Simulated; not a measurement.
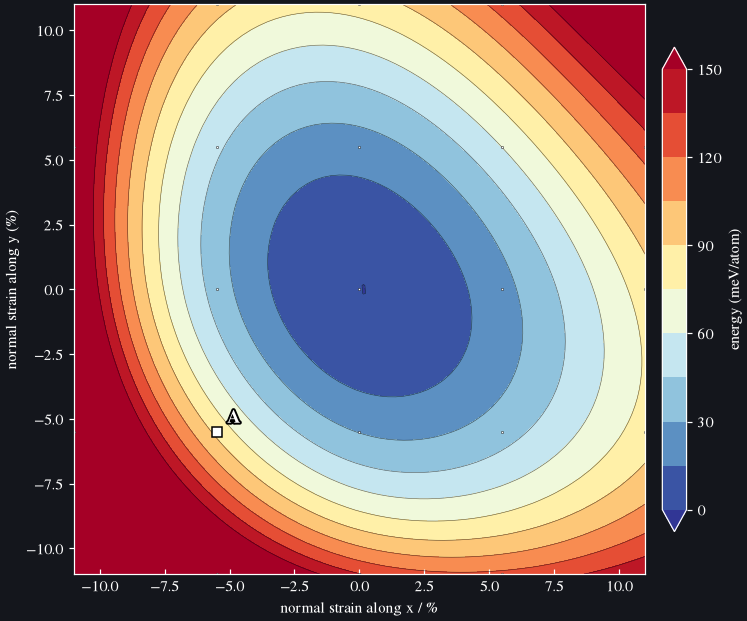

Cu (Cmcm, No. 63; 2 atoms in the cell). The energy is mapped over two homogeneous strains (x along [1 0 0], y along [0 1 0], z along [0 0 1] of the conventional cell). First axis: normal strain along x. Second axis: normal strain along y. Nothing is relaxed (fractional coordinates fixed). The scan uses a 5 × 5 grid. Points are written as (first, second). Energies are in meV/atom, from the lowest grid point. Level of theory: DFT PBE, scalar-relativistic, plane waves, PAW. Settings: cutoff 520 eV, k-mesh 18×18×18, gaussian smearing 0.15 eV, no spin polarisation.

The picture shows filled contours, dots at the grid points, one colour for all values above the top of the scale, the point A. Between grid points the surface is interpolated.

**Is A at rest? If not, where is it pushed?**

A, at (−5.5 %, −5.5 %), is not a stationary point. The computed force is 19 meV/atom for each 1 % towards larger values of normal strain along x and 15 meV/atom for each 1 % towards larger values of normal strain along y.

PAW datasets: the set soft_1.

Cost: the run behind this (2 atoms in its input) took 9.2 min (wall time) on 2 threads of Arm Neoverse V1. Launch command: `dft run input.yaml --threads 2 --pin off --max-ram 4096MiB --backend cpu --events-out ev --progress --plain --runs-dir out`. The host was shared, so the time is rough. The program was a development build.
